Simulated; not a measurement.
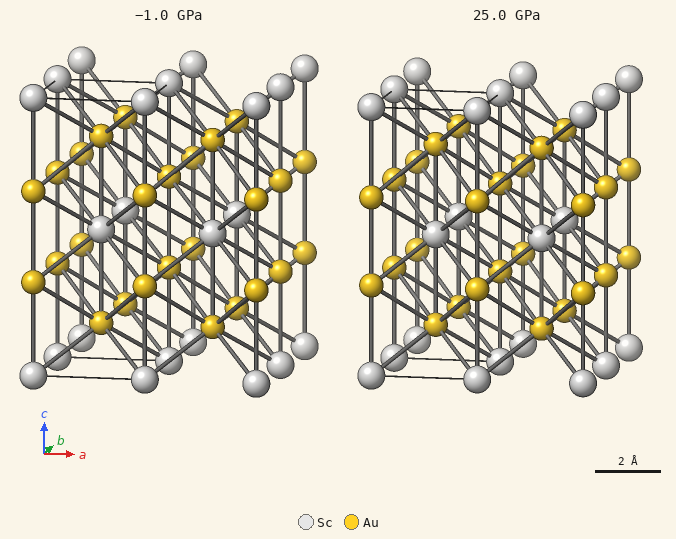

Crystalline ScAu$_{2}$ (set up in I4/mmm), relaxed (cell and atoms) at several target pressures. The picture shows the first and the last member. Style: ball-and-stick. Shown: the conventional cell (2 times the calculation's cell), repeated 2 × 2 × 1 with one cell outlined, slightly off an axis. Lengths and directions refer to the drawn axes.

Computed with an electronic-structure code: DFT PBEsol, scalar-relativistic, plane waves, PAW. Settings: plane-wave cutoff 420 eV; k-point mesh 16 × 16 × 16; occupations gaussian; smearing width 0.1 eV; no spin polarisation; cell and atoms relaxed; force threshold 0.008 eV/Å.

```json
{"pressure (GPa)": "−1.0", "volume (Å³/atom)": "17.972", "a (Å)": "3.521", "c (Å)": "8.697"}
{"pressure (GPa)": "0.0", "volume (Å³/atom)": "17.839", "a (Å)": "3.511", "c (Å)": "8.682"}
{"pressure (GPa)": "1.0", "volume (Å³/atom)": "?", "a (Å)": "?", "c (Å)": "?"}
{"pressure (GPa)": "4.0", "volume (Å³/atom)": "17.361", "a (Å)": "3.475", "c (Å)": "8.626"}
{"pressure (GPa)": "12.0", "volume (Å³/atom)": "16.595", "a (Å)": "3.416", "c (Å)": "8.531"}
{"pressure (GPa)": "25.0", "volume (Å³/atom)": "15.661", "a (Å)": "3.343", "c (Å)": "8.408"}
```

Question: One row is withheld. What does the calculation give there?

Answer: Murnaghan's form V = V₀(1 + B′P/B₀)^(−1/B′), with V₀ = 17.839 Å³ from the row at zero pressure, fits the other rows with B₀ = 139 GPa and B′ = 4.75 (largest miss 0.003 Å³). At 1.0 GPa it gives 17.839 × (1 + 4.75 × 1.0/139)^(−1/4.75) = 17.713 Å³ per atom. The calculation gives 17.713 Å³/atom (a = 3.502 Å, c = 8.666 Å). The estimate is right to the digits shown. From the first member to the last: Sc–Sc 3.521 → 3.343 Å, Au–Au 2.908 → 2.773 Å, Au–Sc 2.868 → 2.736 Å.

The whole series:

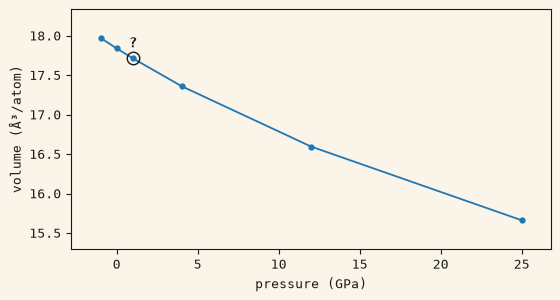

Timing: 6 of the runs behind this (inputs of 3 atoms) took 77 s to 2.8 min of wall time each (median 92 s), on one thread (processor not recorded). For example: PBEsol cell relaxation, 2.8 min. The program was a development build.
